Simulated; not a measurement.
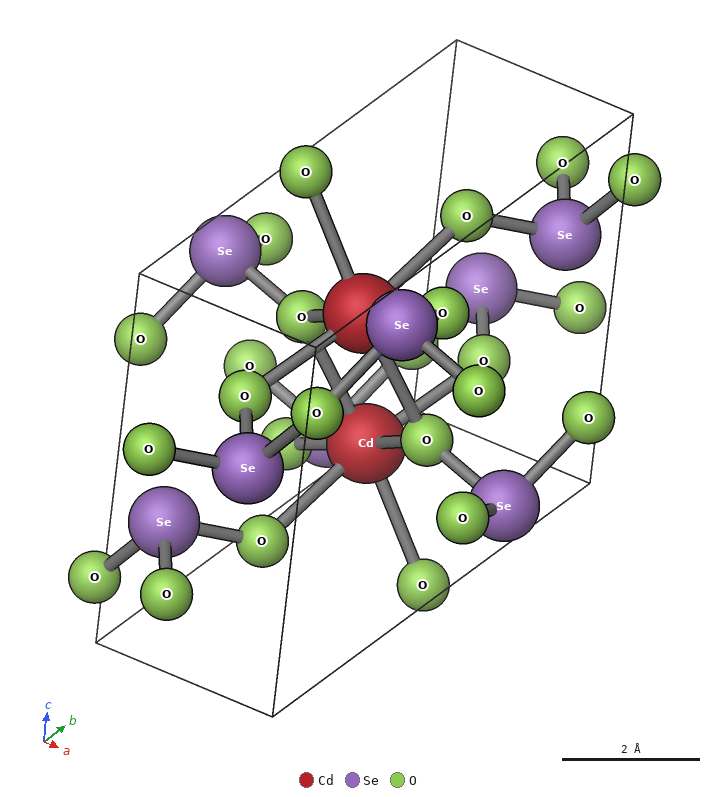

Drawn in the ball-and-stick manner and seen slightly off an axis. The outline marks the simulation cell. Some atoms of the next cells are drawn as well.

```
CELL_PARAMETERS angstrom
4.01274 5.66054 0.00000
4.01274 -5.66054 0.00000
2.95395 0.00000 -5.24671
ATOMIC_POSITIONS crystal
Cd 0.58867 0.41133 0.75000
Cd 0.41133 0.58867 0.25000
Se 0.28494 0.00388 0.38141
Se 0.99612 0.71506 0.11859
Se 0.71506 0.99612 0.61859
Se 0.00388 0.28494 0.88141
O 0.47520 0.92040 0.27710
O 0.07960 0.52480 0.22290
O 0.52480 0.07960 0.72290
O 0.92040 0.47520 0.77710
O 0.40430 0.27490 0.18250
O 0.72510 0.59570 0.31750
O 0.59570 0.72510 0.81750
O 0.27490 0.40430 0.68250
O 0.08650 0.91350 0.25000
O 0.91350 0.08650 0.75000
```

Computed with DFT, PAW plane waves, r2SCAN. Settings: E_cut = 500 eV, 4×4×5 k-mesh, Fermi-Dirac smearing of 0.018 eV, no spin polarisation.

Predict the Bader charges.

Answer. Cd +1.44 e; Se +2.13 e; O -1.15 to -1.11 e.

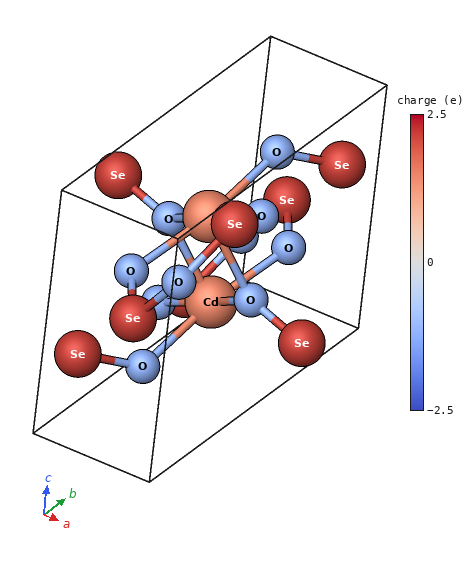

The atoms coloured by those charges.

Shown is a measured structure from the Crystallography Open Database, as it stood before any relaxation. The program was used for an electronic-structure calculation on it.

At this level of theory the cell isn't at rest (force components up to 0.7 eV/Å), so its distances can differ from those at equilibrium, the more so the softer the solid.

The run behind this (16 atoms in its input) took 4.7 min of wall time on one thread (processor not recorded). The program was a development build.
